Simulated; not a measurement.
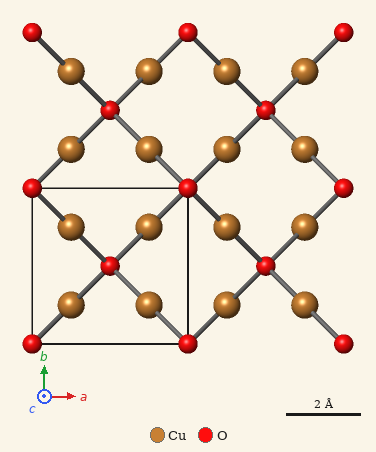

Starting structure of crystalline Cu2O (set up in Pn-3m). The picture is a ball-and-stick view of the cell of the calculation, repeated 2 × 2 × 1 with one cell outlined, seen along the c axis.

All numbers below come from DFT PBEsol, scalar-relativistic, plane waves, PAW.

Input file:
```yaml
crystal:
  lattice:
    - [4.26, 0.0, 0.0]
    - [0.0, 4.26, 0.0]
    - [0.0, 0.0, 4.26]
  atoms:
    - { symbol: Cu, position: [0.25, 0.25, 0.25] }
    - { symbol: Cu, position: [0.25, 0.75, 0.75] }
    - { symbol: Cu, position: [0.75, 0.75, 0.25] }
    - { symbol: Cu, position: [0.75, 0.25, 0.75] }
    - { symbol: O, position: [0.0, 0.0, 0.0] }
    - { symbol: O, position: [0.5, 0.5, 0.5] }
basis:
  ecutwfc: 420
kpoints:
  mp_grid: { grid: [8, 8, 8] }
hamiltonian:
  xc: pbesol
scf:
  occupations: { method: gaussian, width: 0.02 }
output:
  forces: true
  stress: true
  eigenvalues: true
relax:
  adjacent_minimum: "off"
  f_tol: 0.005
  max_steps: 80
  cell: { stress_tol: 0.05 }
```

Run as
```bash
dft run input.yaml --threads 2 --pin off --max-ram 5120MiB --backend cpu --events-out ev --progress --plain --runs-dir out
```

Predict the outcome.

Answer. The atoms keep their places relative to the cell (all moves are under 0.005 Å). The volume changes by −2.6 %, with a = b = c 4.260 → 4.222 Å (−0.9 %). Some distances before and after: Cu1–O5 1.845 → 1.828 Å. The space group stays Pn-3m (No. 224). Over 4 accepted moves (6 points after the start) the energy falls by 3.6 meV per atom. All forces vanish by symmetry, so only the cell relaxes. Pressure: −3.27 GPa at the start and 0.00 GPa at the end. The SCF was repeated twice at an unchanged geometry on a basis and grid sized afresh for the cell, which shifted the energy by 0.7 meV per atom at most. The run took 32 s on 2 threads of Arm Neoverse V1 (shared host), peak memory 0.42 GiB.

After the run, drawn alike:

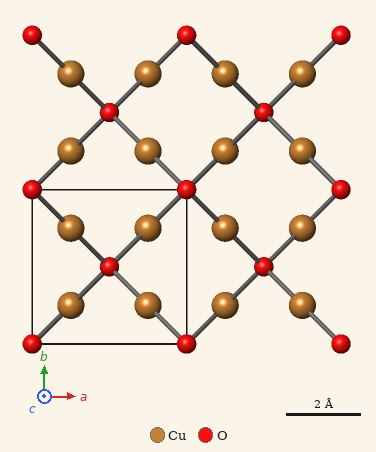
